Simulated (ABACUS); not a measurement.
# Run report: MgO, single-point calculation at one volume of an equation of state (part 2 of 2)

The same run, continued: MgO (4 atoms in the cell); Kohn-Sham DFT of a periodic cell, PBE, PseudoDojo NC SR 0.4.1 PBE standard, no spin polarisation (ABACUS 3.10.1); cutoff 1142.88 eV, 9×9×6 k-mesh, fermi-dirac of 0.05 eV. The structure derives from a Materials Project entry. It belongs to a series of runs on one base structure; here: volume scaled by 0.98.

Geometry of the input (Å; fractional positions):
```
3.2856  0.0000  0.0000
-1.6428  2.8454  0.0000
0.0000  0.0000  4.9494
Mg 0.6667  0.3333  0.5022
Mg 0.3333  0.6667  0.0022
O  0.6667  0.3333  0.9024
O  0.3333  0.6667  0.4024
```

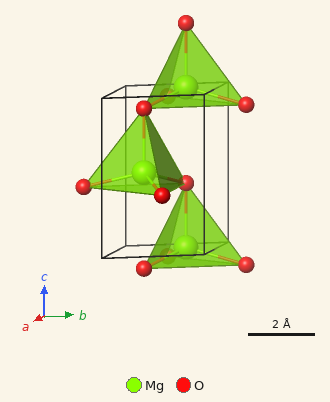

Figure 1. The structure as given in the input (polyhedral view of the cell of the calculation, seen slightly off an axis; polyhedra are completed across the faces of the cell).

### Log, continued
```
----------------------------------------------------------
 E_KohnSham     -304.0400121890      -4136.6765857592
 E_Harris       -308.2925093193      -4194.5347774601
 E_Fermi        0.6029439816         8.2034737246
----------------------------------------------------------

 PW ALGORITHM --------------- ION=   1  ELEC=   3--------------------------------

 Density error is 0.00814195136632
                          Error Threshold = 0.00222537487757
----------------------------------------------------------
     Energy           Rydberg                 eV
----------------------------------------------------------
 E_KohnSham     -304.1806222888      -4138.5896843138
 E_Harris       -303.8221285738      -4133.7121270920
 E_Fermi        0.4487249377         6.1052159871
----------------------------------------------------------

 PW ALGORITHM --------------- ION=   1  ELEC=   4--------------------------------

 Density error is 0.000345198439669
                          Error Threshold = 2.54435980198e-05
----------------------------------------------------------
     Energy           Rydberg                 eV
----------------------------------------------------------
 E_KohnSham     -304.1813634305      -4138.5997680643
 E_Harris       -304.2450439751      -4139.4661863218
 E_Fermi        0.4582763362         6.2351694303
----------------------------------------------------------

 PW ALGORITHM --------------- ION=   1  ELEC=   5--------------------------------

 Density error is 8.15012560331e-06
                          Error Threshold = 1.07874512396e-06
----------------------------------------------------------
     Energy           Rydberg                 eV
----------------------------------------------------------
 E_KohnSham     -304.1814019686      -4138.6002924018
 E_Harris       -304.1794633739      -4138.5739164680
 E_Fermi        0.4570147145         6.2180041875
----------------------------------------------------------

 PW ALGORITHM --------------- ION=   1  ELEC=   6--------------------------------

 Density error is 6.74718703414e-07
                          Error Threshold = 2.54691425104e-08
----------------------------------------------------------
     Energy           Rydberg                 eV
----------------------------------------------------------
 E_KohnSham     -304.1814047094      -4138.6003296923
 E_Harris       -304.1743834032      -4138.5047999208
 E_Fermi        0.4574156653         6.2234594022
----------------------------------------------------------

 PW ALGORITHM --------------- ION=   1  ELEC=   7--------------------------------

 Density error is 2.59981022652e-07
                          Error Threshold = 2.10849594817e-09
----------------------------------------------------------
     Energy           Rydberg                 eV
----------------------------------------------------------
 E_KohnSham     -304.1814046925      -4138.6003294619
 E_Harris       -304.1783686331      -4138.5590217549
 E_Fermi        0.4573902471         6.2231135696
----------------------------------------------------------

 PW ALGORITHM --------------- ION=   1  ELEC=   8--------------------------------

 Density error is 1.79069586137e-08
                          Error Threshold = 8.12440695787e-10
----------------------------------------------------------
     Energy           Rydberg                 eV
----------------------------------------------------------
 E_KohnSham     -304.1814047389      -4138.6003300931
 E_Harris       -304.1823961888      -4138.6138194608
 E_Fermi        0.4574264317         6.2236058867
----------------------------------------------------------

 PW ALGORITHM --------------- ION=   1  ELEC=   9--------------------------------

 Density error is 1.75730524918e-10
                          Error Threshold = 5.59592456678e-11
----------------------------------------------------------
     Energy           Rydberg                 eV
----------------------------------------------------------
 E_KohnSham     -304.1814047420      -4138.6003301353
 E_KS(sigma->0) -304.1814047420      -4138.6003301353
 E_Harris       -304.1815132928      -4138.6018070442
 E_band         -48.8610840544       -664.7891535967
 E_one_elec     -185.7913562092      -2527.8210835923
 E_Hartree      98.7299652121        1343.2900902259
 E_xc           -48.9307759986       -665.7373611431
 E_Ewald        -168.1892377463      -2288.3319756257
 E_entropy(-TS) -0.0000000000        -0.0000000000
 E_descf        0.0000000000         0.0000000000
 E_exx          0.0000000000         0.0000000000
 E_Fermi        0.4574221760         6.2235479852
----------------------------------------------------------

 charge density convergence is achieved
 final etot is -4138.6003301 eV
 EFERMI = 6.2235479852 eV

 STATE ENERGY(eV) AND OCCUPATIONS    NSPIN == 1
 1/12 kpoint (Cartesian) = 0.0000 0.0000 0.0000 (4089 pws)
       1       -66.6292     0.00411523
       2       -66.6244     0.00411523
       3       -33.4814     0.00411523
       4       -33.4293     0.00411523
       5       -33.4185     0.00411523
       6       -33.4185     0.00411523
       7       -33.4091     0.00411523
       8       -33.4091     0.00411523
       9       -11.0698     0.00411523
      10       -10.2085     0.00411523
      11        1.88212     0.00411523
      12        4.41227     0.00411523
      13        4.41227     0.00411523
      14        4.75465     0.00411523
      15        4.75465     0.00411523
      16        5.20519     0.00411523
      17        8.80831    1.45678e-25
      18        13.8969    9.20720e-70
      19        15.7126    1.56250e-85
      20        19.5017        0.00000

 2/12 kpoint (Cartesian) = -0.033818 0.019525 0.0000 (4059 pws)
       1       -66.6289      0.0246914
       2       -66.6243      0.0246914
       3       -33.4797      0.0246914
       4       -33.4303      0.0246914
       5       -33.4216      0.0246914
       6       -33.4195      0.0246914
       7       -33.4126      0.0246914
       8       -33.4095      0.0246914
       9       -11.0033      0.0246914
      10       -10.1859      0.0246914
      11        2.00257      0.0246914
      12        4.10931      0.0246914
      13        4.33000      0.0246914
      14        4.38895      0.0246914
      15        4.76287      0.0246914
      16        5.16062      0.0246914
      17        9.37653    1.01407e-29
      18        14.2329    6.67463e-72
      19        15.6036    8.28136e-84
      20        18.1357        0.00000

 3/12 kpoint (Cartesian) = -0.067635 0.039049 0.0000 (4052 pws)
       1       -66.6280      0.0246914
       2       -66.6242      0.0246914
       3       -33.4750      0.0246914
       4       -33.4335      0.0246914
       5       -33.4297      0.0246914
       6       -33.4221      0.0246914
       7       -33.4215      0.0246914
       8       -33.4108      0.0246914
       9       -10.8247      0.0246914
      10       -10.1348      0.0246914
      11        2.34198      0.0246914
      12        3.31122      0.0246914
      13        3.82697      0.0246914
      14        4.15692      0.0246914
      15        4.75259      0.0246914
      16        5.01481      0.0246914
      17        10.5766    3.82121e-40
      18        14.6765    9.36442e-76
      19        15.4687    1.22958e-82
      20        16.7098        0.00000

 4/12 kpoint (Cartesian) = -0.10145 0.058574 0.0000 (4044 pws)
       1       -66.6270      0.0246914
       2       -66.6242      0.0246914
       3       -33.4687      0.0246914
       4       -33.4392      0.0246914
       5       -33.4384      0.0246914
       6       -33.4308      0.0246914
       7       -33.4249      0.0246914
       8       -33.4123      0.0246914
       9       -10.5937      0.0246914
      10       -10.0965      0.0246914
      11        2.53841      0.0246914
      12        2.84329      0.0246914
      13        3.33195      0.0246914
      14        3.99015      0.0246914
      15        4.71764      0.0246914
      16        4.75362      0.0246914
      17        11.8428    3.84177e-51
      18        14.2239    7.98474e-72
      19        15.0163    1.04541e-78
      20        16.7197        0.00000

 5/12 kpoint (Cartesian) = -0.13527 0.078099 0.0000 (4054 pws)
       1       -66.6261      0.0246914
       2       -66.6243      0.0246914
       3       -33.4631      0.0246914
       4       -33.4450      0.0246914
       5       -33.4441      0.0246914
       6       -33.4362      0.0246914
       7       -33.4268      0.0246914
       8       -33.4133      0.0246914
       9       -10.4061      0.0246914
      10       -10.1033      0.0246914
      11        2.11210      0.0246914
      12        3.01661      0.0246914
      13        3.33366      0.0246914
      14        3.89147      0.0246914
      15        4.43515      0.0246914
      16        4.68832      0.0246914
      17        12.8378    8.74272e-60
      18        13.5975    2.20398e-66
      19        14.6424    1.85105e-75
      20        16.2585        0.00000

 6/12 kpoint (Cartesian) = -0.033818 0.058574 0.0000 (4049 pws)
       1       -66.6283      0.0246914
       2       -66.6242      0.0246914
       3       -33.4765      0.0246914
       4       -33.4324      0.0246914
       5       -33.4266      0.0246914
       6       -33.4227      0.0246914
       7       -33.4177      0.0246914
       8       -33.4108      0.0246914
       9       -10.8806      0.0246914
      10       -10.1491      0.0246914
      11        2.23292      0.0246914
      12        3.64284      0.0246914
      13        3.79936      0.0246914
      14        4.33576      0.0246914
      15        4.69239      0.0246914
      16        5.06573      0.0246914
      17        10.2395    3.23658e-37
      18        14.6421    1.86211e-75
      19        15.5497    2.43604e-83
      20        16.9055        0.00000

[... levels at 6 further k points ...]

------------------------------------------------------------------------------------------
 TOTAL-FORCE (eV/Angstrom)
------------------------------------------------------------------------------------------
                       Mg1         0.0000000000         0.0000000000        -0.0134495882
                       Mg2         0.0000000000         0.0000000000        -0.0134495882
                        O1         0.0000000000         0.0000000000         0.0134495882
                        O2         0.0000000000         0.0000000000         0.0134495882
------------------------------------------------------------------------------------------

----------------------------------------------------------------
 TOTAL-STRESS (KBAR)
----------------------------------------------------------------
        59.7431837976         0.0000000010         0.0000000000
         0.0000000010        59.7431837964         0.0000000000
        -0.0000000000         0.0000000000        57.5623966509
----------------------------------------------------------------
 TOTAL-PRESSURE: 59.016255 KBAR

 --------------------------------------------
 !FINAL_ETOT_IS -4138.6003301353212009 eV
 --------------------------------------------
```

### Standard output
```
ABACUS v3.10.1Local thread limit: 64

               Atomic-orbital Based Ab-initio Computation at UStc

%%%%%%%%%%%%%%%%%%%%%%%%%%%%%%%%%%%%%%%%%%%%%%%%%%%%%%%%%%%%%%%%%%%%%%%%%%%%%%%%%%%%%%%%%%%%%%%%%%%%%%%%%
 Warning: the number of valence electrons in pseudopotential > 2 for Mg: [Ne] 3s2
 Pseudopotentials with additional electrons can yield (more) accurate outcomes, but may be less efficient.
 If you're confident that your chosen pseudopotential is appropriate, you can safely ignore this warning.
%%%%%%%%%%%%%%%%%%%%%%%%%%%%%%%%%%%%%%%%%%%%%%%%%%%%%%%%%%%%%%%%%%%%%%%%%%%%%%%%%%%%%%%%%%%%%%%%%%%%%%%%%

 UNIFORM GRID DIM        : 40 * 40 * 60
 UNIFORM GRID DIM(BIG)   : 40 * 40 * 60
 ---------------------------------------------------------
 Self-consistent calculations for electrons
 ---------------------------------------------------------
 SPIN    KPOINTS         PROCESSORS  THREADS
 1       48              4           4
 ---------------------------------------------------------
 Use plane wave basis
 ---------------------------------------------------------
 ELEMENT NATOM       XC
 Mg      2
 O       2
 ---------------------------------------------------------
 Initial plane wave basis and FFT box
 ---------------------------------------------------------
 -------------------------------------------
 SELF-CONSISTENT :
 -------------------------------------------
 START CHARGE      : atomic
 ITER       ETOT/eV          EDIFF/eV         DRHO
 DA1     -4.13273424e+03   0.00000000e+00   1.0873e+00
 DA2     -4.13667659e+03  -3.94234389e+00   7.1212e-01
 DA3     -4.13858968e+03  -1.91309855e+00   8.1420e-03
 DA4     -4.13859977e+03  -1.00837505e-02   3.4520e-04
 DA5     -4.13860029e+03  -5.24337569e-04   8.1501e-06
 DA6     -4.13860033e+03  -3.72904657e-05   6.7472e-07
 DA7     -4.13860033e+03   2.30346238e-07   2.5998e-07
 DA8     -4.13860033e+03  -6.31110704e-07   1.7907e-08
 DA9     -4.13860033e+03  -4.22636832e-08   1.7573e-10
----------------------------------------------------------------
 TOTAL-STRESS (KBAR)
----------------------------------------------------------------
        59.7431837976         0.0000000010         0.0000000000
         0.0000000010        59.7431837964         0.0000000000
        -0.0000000000         0.0000000000        57.5623966509
----------------------------------------------------------------
 TOTAL-PRESSURE: 59.016255 KBAR
```

### Key numbers

| quantity | value |
| --- | --- |
| outcome | converged |
| space group (tolerance 0.01 Å) | P6₃mc (186) |
| electrons treated | 32 |
| free energy | −4138.6003 eV |
| Fermi energy | 6.224 eV |
| gap on the k-point mesh | 3.60 eV |
| pressure | 5.90 GPa |
| largest force (length of the vector) | 0.013 eV/Å |

### Notes

The cell is under a pressure of 5.9 GPa at this level, so it is not at its volume of zero pressure.

Hardware used: 4 MPI ranks of Intel Xeon Platinum 8375C (Ice Lake). The host was shared with other jobs.
